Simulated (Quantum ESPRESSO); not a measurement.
**Energy of MgO along an even scaling of the cell**

System: MgO (Fm-3m, 2 atoms in the cell).
Method: Kohn-Sham DFT of a periodic cell, rev-vdW-DF2, PseudoDojo 0.4.1 SR PBE standard, no spin polarisation (Quantum ESPRESSO 7.5).

The 7 runs differ only in the geometry, by an even scaling of the cell at fixed fractional positions. The structure derives from a Materials Project entry.

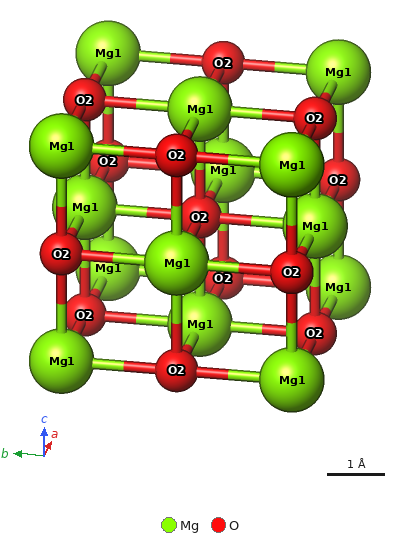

Figure 1. The structure of run 4 (ball-and-stick view of the cell 4 times as large as that of the calculation, set on its symmetry axes, seen at an oblique angle; atoms are numbered from 1 in the order of the input).

## Input of run 4
```
&CONTROL
  calculation = 'scf'
  prefix = 'pwscf'
  outdir = './tmp'
  pseudo_dir = './pseudo'
  tprnfor = .true.
  tstress = .true.
  disk_io = 'nowf'
/
&SYSTEM
  ibrav = 0
  nat = 2
  ntyp = 2
  ecutwfc = 84
  nbnd = 14
  input_dft = 'vdw-df2-b86r'
  occupations = 'smearing'
  smearing = 'fd'
  degauss = 0.00367493
/
&ELECTRONS
  conv_thr = 4d-10
  electron_maxstep = 120
  mixing_beta = 0.5
/
ATOMIC_SPECIES
Mg    24.3050 Mg.upf
O     15.9990 O.upf
CELL_PARAMETERS angstrom
   0.0000000000    2.0970013927    2.0970013927
   2.0970013927    0.0000000000    2.0970013927
   2.0970013927    2.0970013927    0.0000000000
ATOMIC_POSITIONS crystal
Mg     0.0000000000    0.0000000000    0.0000000000
O      0.5000000000    0.5000000000    0.5000000000
K_POINTS automatic
11 11 11 0 0 0
```

Command:
```bash
OMP_NUM_THREADS=1 pw.x -in pw.in > pw.out
```

Run 2 differs from it as follows:
```diff
-   0.0000000000    2.0970013927    2.0970013927
-   2.0970013927    0.0000000000    2.0970013927
-   2.0970013927    2.0970013927    0.0000000000
+   0.0000000000    2.0686600618    2.0686600618
+   2.0686600618    0.0000000000    2.0686600618
+   2.0686600618    2.0686600618    0.0000000000
```

## Results, with one run withheld

```tsv
run	volume per atom (Å³)	free energy per atom, from the lowest run given (meV)	pressure (GPa)	gap on the mesh (eV)
1	8.668	38.11	16.33	5.57
2	8.853	?	?	?
3	9.037	10.29	7.93	5.13
4	9.221	3.17	4.32	4.93
5	9.406	0.00	1.06	4.74
6	9.590	0.41	−1.90	4.55
7	9.775	4.07	−4.58	4.37
```

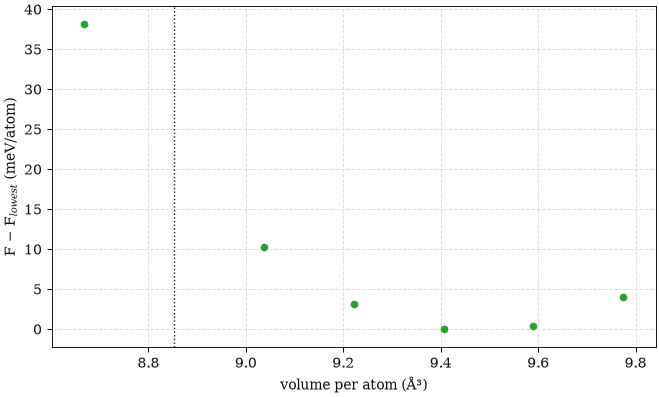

Figure 2. Free energy per atom of the runs given; the dotted line marks run 2.

Estimate the energy of run 2 from the others.

A cubic polynomial in V^(−2/3) (the Birch–Murnaghan form), fitted to the 6 runs given, misses them by at most 0.01 meV per atom. With x = V^(−2/3) − 0.22660 Å⁻², it reads F = 1.9499 + 1343.4 x + 2.055e+05 x² + 42346 x³ (meV per atom). At run 2 it gives 21.74 meV per atom, and the run itself gives 21.78. The slope of the fit gives a pressure −dF/dV of 12.00 GPa there, and the run prints 11.92 GPa. The two needn't agree exactly: the fit is approximate, and the printed stress carries an error of its own. The fit has its minimum at 9.475 Å³ per atom, where V d²F/dV² gives 154 GPa: the bulk modulus at this level, since symmetry fixes the shape and the positions. The gap on the mesh goes, without turning, from 5.57 eV in run 1 to 4.37 eV in run 7; run 2 has 5.35 eV. These are gaps of this functional on this mesh, which can miss the band edges; they aren't the measured gap.

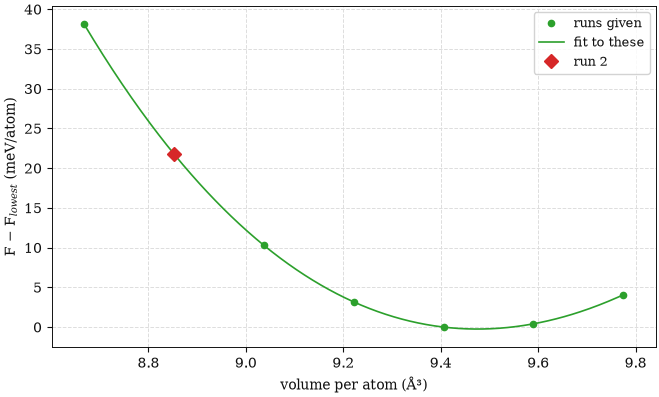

Figure 3. The fit and the withheld run.

## Some lines of the output (run 2)
```
[...]
     unit-cell volume          =     119.4797 (a.u.)^3
     number of k points=    56  Fermi-Dirac smearing, width (Ry)=  0.0037
     total energy              =    -152.00749281 Ry
     total energy              =    -152.10910148 Ry
     total energy              =    -152.11758019 Ry
     total energy              =    -152.11775708 Ry
     total energy              =    -152.11776876 Ry
     total energy              =    -152.11776904 Ry
     total energy              =    -152.11776905 Ry
     the Fermi energy is    11.3396 ev
!    total energy              =    -152.11776905 Ry
     The total energy is F=E-TS. E is the sum of the following terms:
     Computing stress (Cartesian axis) and pressure
          total   stress  (Ry/bohr**3)                   (kbar)     P=      119.21
```

Notes: Also noted for this run: potentials made for another functional. Points of doubt noted for this run: potentials made for another functional.

Timing: 6 timed runs behind this (rev-vdW-DF2 single point; inputs of 2 atoms) needed 79 to 80 s of wall time each (median 80 s), on one thread of Arm Neoverse V1. The hosts were shared with other jobs.
